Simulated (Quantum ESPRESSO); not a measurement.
# Geometry relaxation of SiC (part 1 of 2)

SiC (P1, 2 atoms in the cell), computed with Kohn-Sham DFT of a periodic cell, LDA, SSSP 1.3 efficiency PBE, no spin polarisation (Quantum ESPRESSO 7.5).

The structure derives from an entry of the Crystallography Open Database. Some settings of this run were made unusual or wrong on purpose.

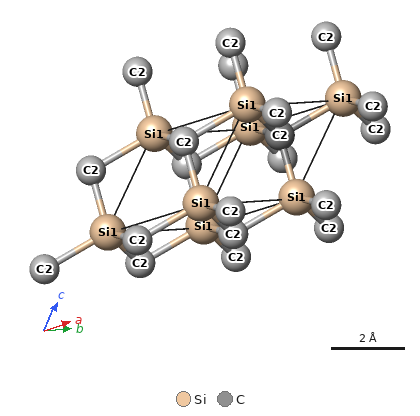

Fig. 1: The structure as given in the input (ball-and-stick view of the cell of the calculation, seen at an oblique angle; neighbours outside the cell are drawn fainter; atoms are numbered from 1 in the order of the input). An atom can appear more than once, as a periodic image.

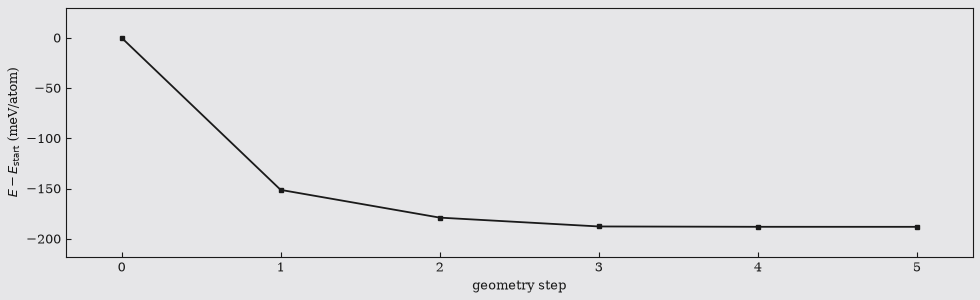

Fig. 2: Progress of the relaxation, step by step (steps are counted from 0).

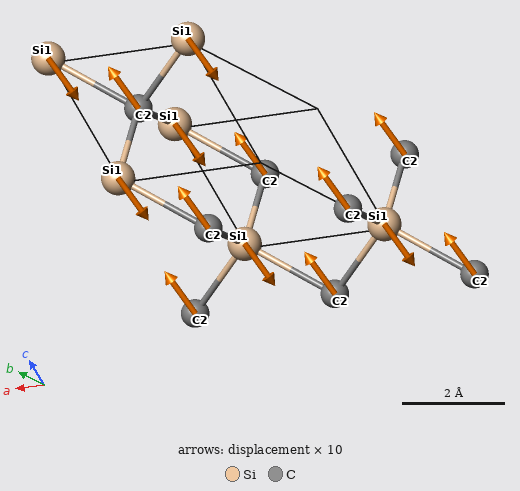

Fig. 3: The starting structure with the displacements as orange arrows, magnified 10 times (ball-and-stick view of the cell of the calculation, with bonded neighbours outside it, seen at an oblique angle). The largest moves, 0.10 Å, are those of Si1 and C2. Largest moves by element: Si 0.10 Å, C 0.10 Å. The lattice vectors keep their values. Among the contacts that change: Si1–C2 2.057 → 1.883 Å. Among the angles that change: C2–Si1–C2 119.7° → 109.5°, Si1–C2–Si1 119.7° → 109.5°, Si1–C2–Si1 100.2° → 109.5°. The space group (tolerance 0.01 Å) goes from P1 (No. 1) to F-43m (No. 216). Over 5 geometry steps the energy falls by 188 meV per atom. The largest force component goes from 3.1 to 0.0024 eV/Å. (Atoms are counted from 1 in the order of the input.)

The input that produced these results follows, with the program's output.

The input:
```
&CONTROL
  calculation = 'relax'
  prefix = 'pwscf'
  outdir = './tmp'
  pseudo_dir = './pseudo'
  tprnfor = .true.
  disk_io = 'low'
  nstep = 30
  forc_conv_thr = 0.0004
  etot_conv_thr = 1d-05
/
&SYSTEM
  ibrav = 0
  nat = 2
  ntyp = 2
  ecutwfc = 275
  ecutrho = 2200
  nbnd = 9
  input_dft = 'pz'
  occupations = 'smearing'
  smearing = 'gaussian'
  degauss = 0.00734986
/
&ELECTRONS
  conv_thr = 4d-10
  electron_maxstep = 75
  mixing_beta = 0.5
/
&IONS
  ion_dynamics = 'bfgs'
/
ATOMIC_SPECIES
Si    28.0850 Si.pbe-n-rrkjus_psl.1.0.0.UPF
C     12.0110 C.pbe-n-kjpaw_psl.1.0.0.UPF
CELL_PARAMETERS angstrom
   0.0000000000    2.1740000000    2.1740000000
   2.1740000000    0.0000000000    2.1740000000
   2.1740000000    2.1740000000    0.0000000000
ATOMIC_POSITIONS crystal
Si     0.9887039000    0.0260696600    0.0191595200
C      0.7612961000    0.7239303400    0.7308404800
K_POINTS automatic
2 2 2 0 0 0
```

Launched with:
```bash
OMP_NUM_THREADS=1 pw.x -in pw.in > pw.out
```

Log:
```
This program is part of the open-source Quantum ESPRESSO suite
     for quantum simulation of materials; please cite
         "P. Giannozzi et al., J. Phys.:Condens. Matter 21 395502 (2009);
         "P. Giannozzi et al., J. Phys.:Condens. Matter 29 465901 (2017);
         "P. Giannozzi et al., J. Chem. Phys. 152 154105 (2020);
          URL
     in publications or presentations arising from this work. More details at

     file C.pbe-n-kjpaw_psl.1.0.0.UPF: wavefunction(s)  2S 2P renormalized

     IMPORTANT: XC functional enforced from input :
     Exchange-correlation= PZ
                           (   1   1   0   0   0   0   0)
     Any further DFT definition will be discarded
     Please, verify this is what you really want

     G-vector sticks info
     --------------------
     sticks:   dense  smooth     PW     G-vecs:    dense   smooth      PW
     Sum        5125    2563    691               241361    85515   12051

     Using Slab Decomposition

     bravais-lattice index     =            0
     lattice parameter (alat)  =       5.8100  a.u.
     unit-cell volume          =     138.6772 (a.u.)^3
     number of atoms/cell      =            2
     number of atomic types    =            2
     number of electrons       =         8.00
     number of Kohn-Sham states=            9
     kinetic-energy cutoff     =     275.0000  Ry
     charge density cutoff     =    2200.0000  Ry
     scf convergence threshold =      4.0E-10
     mixing beta               =       0.5000
     number of iterations used =            8  plain     mixing
     energy convergence thresh.=      1.0E-05
     force convergence thresh. =      4.0E-04
     Exchange-correlation= PZ
                           (   1   1   0   0   0   0   0)
     nstep                     =           30

     celldm(1)=   5.809964  celldm(2)=   0.000000  celldm(3)=   0.000000
     celldm(4)=   0.000000  celldm(5)=   0.000000  celldm(6)=   0.000000

     crystal axes: (cart. coord. in units of alat)
               a(1) = (   0.000000   0.707107   0.707107 )
               a(2) = (   0.707107   0.000000   0.707107 )
               a(3) = (   0.707107   0.707107   0.000000 )

     reciprocal axes: (cart. coord. in units 2 pi/alat)
               b(1) = ( -0.707107  0.707107  0.707107 )
               b(2) = (  0.707107 -0.707107  0.707107 )
               b(3) = (  0.707107  0.707107 -0.707107 )

     PseudoPot. # 1 for Si read from file:
     Si.pbe-n-rrkjus_psl.1.0.0.UPF
     Pseudo is Ultrasoft + core correction, Zval =  4.0
     Generated using "atomic" code by A. Dal Corso  v.5.1
     Using radial grid of 1141 points,  6 beta functions with:
                l(1) =   0
                l(2) =   0
                l(3) =   1
                l(4) =   1
                l(5) =   2
                l(6) =   2
     Q(r) pseudized with 0 coefficients

     PseudoPot. # 2 for C  read from file:
     C.pbe-n-kjpaw_psl.1.0.0.UPF
     Pseudo is Projector augmented-wave + core cor, Zval =  4.0
     Generated using "atomic" code by A. Dal Corso  v.5.1
     Shape of augmentation charge: PSQ
     Using radial grid of 1073 points,  4 beta functions with:
                l(1) =   0
                l(2) =   0
                l(3) =   1
                l(4) =   1
     Q(r) pseudized with 0 coefficients

     atomic species   valence    mass     pseudopotential
     Si                4.00    28.08500     Si( 1.00)
     C                 4.00    12.01100     C ( 1.00)

     No symmetry found

   Cartesian axes

     site n.     atom                  positions (alat units)
         1        Si     tau(   1) = (   0.0319819   0.7126671   0.7175533  )
         2        C      tau(   2) = (   1.0286783   1.0550999   1.0502137  )

     number of k points=     8  Gaussian smearing, width (Ry)=  0.0073
                       cart. coord. in units 2pi/alat
        k(    1) = (   0.0000000   0.0000000   0.0000000), wk =   0.2500000
        k(    2) = (  -0.3535534  -0.3535534   0.3535534), wk =   0.2500000
        k(    3) = (  -0.7071068   0.0000000   0.0000000), wk =   0.2500000
        k(    4) = (   0.3535534   0.3535534   0.3535534), wk =   0.2500000
        k(    5) = (   0.3535534  -0.3535534  -0.3535534), wk =   0.2500000
        k(    6) = (  -0.3535534   0.3535534  -0.3535534), wk =   0.2500000
        k(    7) = (  -0.0000000  -0.7071068   0.0000000), wk =   0.2500000
        k(    8) = (   0.0000000  -0.0000000  -0.7071068), wk =   0.2500000

     Dense  grid:   241361 G-vectors     FFT dimensions: (  90,  90,  90)

     Smooth grid:    85515 G-vectors     FFT dimensions: (  64,  64,  64)

     Initial potential from superposition of free atoms

     starting charge       7.9994, renormalised to       8.0000
     Starting wfcs are    8 randomized atomic wfcs +    1 random wfcs

     Self-consistent Calculation

     iteration #  1     ecut=   275.00 Ry     beta= 0.50
     Davidson diagonalization with overlap
     ethr =  1.00E-02,  avg # of iterations =  4.2

     total energy              =     -28.83086058 Ry
     estimated scf accuracy    <       0.65721139 Ry

     iteration #  2     ecut=   275.00 Ry     beta= 0.50
     Davidson diagonalization with overlap
     ethr =  8.22E-03,  avg # of iterations =  1.6

     total energy              =     -28.98495857 Ry
     estimated scf accuracy    <       0.05455969 Ry

     iteration #  3     ecut=   275.00 Ry     beta= 0.50
     Davidson diagonalization with overlap
     ethr =  6.82E-04,  avg # of iterations =  1.4

     total energy              =     -28.99088359 Ry
     estimated scf accuracy    <       0.00569739 Ry

     iteration #  4     ecut=   275.00 Ry     beta= 0.50
     Davidson diagonalization with overlap
     ethr =  7.12E-05,  avg # of iterations =  3.9

     total energy              =     -28.99120233 Ry
     estimated scf accuracy    <       0.00143848 Ry

     iteration #  5     ecut=   275.00 Ry     beta= 0.50
     Davidson diagonalization with overlap
     ethr =  1.80E-05,  avg # of iterations =  2.2

     total energy              =     -28.99139784 Ry
     estimated scf accuracy    <       0.00022282 Ry

     iteration #  6     ecut=   275.00 Ry     beta= 0.50
     Davidson diagonalization with overlap
     ethr =  2.79E-06,  avg # of iterations =  3.4

     total energy              =     -28.99142789 Ry
     estimated scf accuracy    <       0.00026252 Ry

     iteration #  7     ecut=   275.00 Ry     beta= 0.50
     Davidson diagonalization with overlap
     ethr =  2.79E-06,  avg # of iterations =  1.0

     total energy              =     -28.99147247 Ry
     estimated scf accuracy    <       0.00002572 Ry

     iteration #  8     ecut=   275.00 Ry     beta= 0.50
     Davidson diagonalization with overlap
     ethr =  3.22E-07,  avg # of iterations =  1.0

     total energy              =     -28.99147417 Ry
     estimated scf accuracy    <       0.00000128 Ry

     iteration #  9     ecut=   275.00 Ry     beta= 0.50
     Davidson diagonalization with overlap
     ethr =  1.60E-08,  avg # of iterations =  1.0

     total energy              =     -28.99147430 Ry
     estimated scf accuracy    <       0.00000002 Ry

     iteration # 10     ecut=   275.00 Ry     beta= 0.50
     Davidson diagonalization with overlap
     ethr =  2.02E-10,  avg # of iterations =  2.2

     total energy              =     -28.99147430 Ry
     estimated scf accuracy    <          6.0E-09 Ry

     iteration # 11     ecut=   275.00 Ry     beta= 0.50
     Davidson diagonalization with overlap
     ethr =  7.51E-11,  avg # of iterations =  1.1

     total energy              =     -28.99147430 Ry
     estimated scf accuracy    <          1.8E-09 Ry

     iteration # 12     ecut=   275.00 Ry     beta= 0.50
     Davidson diagonalization with overlap
     ethr =  2.27E-11,  avg # of iterations =  1.5

     End of self-consistent calculation

          k = 0.0000 0.0000 0.0000 ( 10777 PWs)   bands (ev):

    -5.8837   8.7726   9.7451  10.5367  15.7430  16.4930  16.6698  17.1621
    23.8428

          k =-0.3536-0.3536 0.3536 ( 10646 PWs)   bands (ev):

    -2.0332   0.5725   8.2353   9.3621  14.6979  15.9402  17.4733  19.4254
    24.9684

          k =-0.7071 0.0000 0.0000 ( 10718 PWs)   bands (ev):

    -0.6756   1.7433   5.9042   6.7697  10.6275  13.5906  23.4791  23.5435
    24.0232

          k = 0.3536 0.3536 0.3536 ( 10646 PWs)   bands (ev):

    -2.3578   1.3364   7.8693   8.8978  14.8726  15.8514  16.8559  19.3798
    25.2504

          k = 0.3536-0.3536-0.3536 ( 10646 PWs)   bands (ev):

    -2.2488   1.0614   7.8012   9.3376  14.6433  15.8150  17.2984  19.3911
    25.1811

          k =-0.3536 0.3536-0.3536 ( 10646 PWs)   bands (ev):

    -1.9744   0.4540   8.3554   9.3186  14.7428  16.0970  17.4438  19.3812
    24.9118

          k =-0.0000-0.7071 0.0000 ( 10718 PWs)   bands (ev):

    -0.6209   1.5527   6.3876   6.6171  10.5655  13.3654  23.3831  23.7589
    24.1980

          k = 0.0000-0.0000-0.7071 ( 10718 PWs)   bands (ev):

    -0.6249   1.5660   6.3377   6.6424  10.5719  13.3795  23.3665  23.7759
    24.1726

     the Fermi energy is    10.5223 ev

!    total energy              =     -28.99147430 Ry
     estimated scf accuracy    <          1.1E-11 Ry
     smearing contrib. (-TS)   =      -0.00151470 Ry
     internal energy E=F+TS    =     -28.98995960 Ry

     The total energy is F=E-TS. E is the sum of the following terms:
     one-electron contribution =       5.93166104 Ry
     hartree contribution      =       2.49940052 Ry
     xc contribution           =     -10.86832916 Ry
     ewald contribution        =     -20.91072106 Ry
     one-center paw contrib.   =      -5.64197094 Ry

     convergence has been achieved in  12 iterations

     Forces acting on atoms (cartesian axes, Ry/au):

     atom    1 type  1   force =    -0.12212419    0.01254637   -0.02687079
     atom    2 type  2   force =     0.12212419   -0.01254637    0.02687079

     Total force =     0.177729     Total SCF correction =     0.000000

     BFGS Geometry Optimization
     Energy error            =      3.2E-02 Ry
     Gradient error          =      1.2E-01 Ry/Bohr

     number of scf cycles    =   1
     number of bfgs steps    =   0

     energy             new  =     -28.9914743047 Ry

     new trust radius        =       0.1256732580 bohr
     new conv_thr            =       0.0000000004 Ry

ATOMIC_POSITIONS (crystal)
Si               1.0018237660        0.0064091261        0.0090935883
C                0.7481762340        0.7435908739        0.7409064117

     NEW-OLD atomic charge density approx. for the potential

     Self-consistent Calculation

     iteration #  1     ecut=   275.00 Ry     beta= 0.50
     Davidson diagonalization with overlap
     ethr =  1.00E-06,  avg # of iterations =  9.5

     total energy              =     -29.01256008 Ry
     estimated scf accuracy    <       0.01137133 Ry

     iteration #  2     ecut=   275.00 Ry     beta= 0.50
     Davidson diagonalization with overlap
     ethr =  1.42E-04,  avg # of iterations =  1.1

     total energy              =     -29.01363610 Ry
     estimated scf accuracy    <       0.00071576 Ry

     iteration #  3     ecut=   275.00 Ry     beta= 0.50
     Davidson diagonalization with overlap
     ethr =  8.95E-06,  avg # of iterations =  1.8

     total energy              =     -29.01371742 Ry
     estimated scf accuracy    <       0.00005856 Ry

     iteration #  4     ecut=   275.00 Ry     beta= 0.50
     Davidson diagonalization with overlap
     ethr =  7.32E-07,  avg # of iterations =  1.9

     total energy              =     -29.01372281 Ry
     estimated scf accuracy    <       0.00000582 Ry

     iteration #  5     ecut=   275.00 Ry     beta= 0.50
     Davidson diagonalization with overlap
     ethr =  7.28E-08,  avg # of iterations =  1.6

     total energy              =     -29.01372355 Ry
     estimated scf accuracy    <       0.00000015 Ry

     iteration #  6     ecut=   275.00 Ry     beta= 0.50
     Davidson diagonalization with overlap
     ethr =  1.89E-09,  avg # of iterations =  2.5

     total energy              =     -29.01372362 Ry
     estimated scf accuracy    <          8.1E-09 Ry

     iteration #  7     ecut=   275.00 Ry     beta= 0.50
     Davidson diagonalization with overlap
     ethr =  1.02E-10,  avg # of iterations =  2.2

     End of self-consistent calculation

          k = 0.0000 0.0000 0.0000 ( 10777 PWs)   bands (ev):

    -5.7824   9.5741   9.7575  10.3572  16.0661  16.5685  16.7568  16.8502
    23.9423

          k =-0.3536-0.3536 0.3536 ( 10646 PWs)   bands (ev):

    -1.9384   0.7818   8.5823   9.1494  14.9727  16.3294  17.0043  19.5364
    25.4731

          k =-0.7071 0.0000 0.0000 ( 10718 PWs)   bands (ev):

    -0.4441   1.7222   6.3553   6.6811  10.6797  13.6117  23.5890  23.6329
    24.4898

          k = 0.3536 0.3536 0.3536 ( 10646 PWs)   bands (ev):

    -2.1269   1.2089   8.5582   8.7406  15.0394  16.3485  16.5542  19.5439
    25.6682

          k = 0.3536-0.3536-0.3536 ( 10646 PWs)   bands (ev):

    -1.9957   0.9058   8.4718   9.1518  14.9638  16.2248  16.9970  19.5427
    25.5358

          k =-0.3536 0.3536-0.3536 ( 10646 PWs)   bands (ev):

    -1.9600   0.8280   8.5363   9.1568  14.9676  16.2790  17.0119  19.5401
    25.4971

          k =-0.0000-0.7071 0.0000 ( 10718 PWs)   bands (ev):

    -0.4401   1.7093   6.4090   6.6486  10.6768  13.5965  23.5969  23.6387
    24.4951

          k = 0.0000-0.0000-0.7071 ( 10718 PWs)   bands (ev):

    -0.4385   1.7039   6.4367   6.6298  10.6755  13.5901  23.6063  23.6349
    24.4976

     the Fermi energy is    10.5023 ev

!    total energy              =     -29.01372363 Ry
     estimated scf accuracy    <          4.0E-10 Ry
     smearing contrib. (-TS)   =      -0.00013591 Ry
     internal energy E=F+TS    =     -29.01358772 Ry

     The total energy is F=E-TS. E is the sum of the following terms:
     one-electron contribution =       5.92663096 Ry
     hartree contribution      =       2.54865544 Ry
     xc contribution           =     -10.88324725 Ry
     ewald contribution        =     -20.96705526 Ry
     one-center paw contrib.   =      -5.63857162 Ry

     convergence has been achieved in   7 iterations

     Forces acting on atoms (cartesian axes, Ry/au):

     atom    1 type  1   force =    -0.04773232   -0.03076940   -0.01974319
     atom    2 type  2   force =     0.04773232    0.03076940    0.01974319

     Total force =     0.085029     Total SCF correction =     0.000010
     Energy error            =      2.2E-02 Ry
     Gradient error          =      4.8E-02 Ry/Bohr

     number of scf cycles    =   2
     number of bfgs steps    =   1

     energy             old  =     -28.9914743047 Ry
     energy             new  =     -29.0137236275 Ry

     CASE: energy            _new < energy            _old

     new trust radius        =       0.1199783624 bohr
     new conv_thr            =       0.0000000004 Ry

ATOMIC_POSITIONS (crystal)
Si               1.0041921012       -0.0051403619       -0.0046425333
C                0.7458078988        0.7551403619        0.7546425333

     NEW-OLD atomic charge density approx. for the potential

     Self-consistent Calculation

     iteration #  1     ecut=   275.00 Ry     beta= 0.50
     Davidson diagonalization with overlap
     ethr =  1.00E-06,  avg # of iterations = 10.4

     total energy              =     -29.01704724 Ry
     estimated scf accuracy    <       0.00711648 Ry

     iteration #  2     ecut=   275.00 Ry     beta= 0.50
     Davidson diagonalization with overlap
     ethr =  8.90E-05,  avg # of iterations =  1.1

     total energy              =     -29.01772027 Ry
     estimated scf accuracy    <       0.00031617 Ry

     iteration #  3     ecut=   275.00 Ry     beta= 0.50
     Davidson diagonalization with overlap
     ethr =  3.95E-06,  avg # of iterations =  2.0

     total energy              =     -29.01778126 Ry
     estimated scf accuracy    <       0.00001308 Ry

     iteration #  4     ecut=   275.00 Ry     beta= 0.50
     Davidson diagonalization with overlap
     ethr =  1.63E-07,  avg # of iterations =  1.6

     total energy              =     -29.01778233 Ry
     estimated scf accuracy    <       0.00000028 Ry

     iteration #  5     ecut=   275.00 Ry     beta= 0.50
     Davidson diagonalization with overlap
     ethr =  3.55E-09,  avg # of iterations =  2.5

     total energy              =     -29.01778245 Ry
     estimated scf accuracy    <       0.00000001 Ry
```

Run time: the LDA relaxation behind this (2 atoms in its input) needed 2.2 min (wall time) on one thread of Intel Xeon 6975P-C (Granite Rapids). The host was shared with other jobs, which can slow a run.
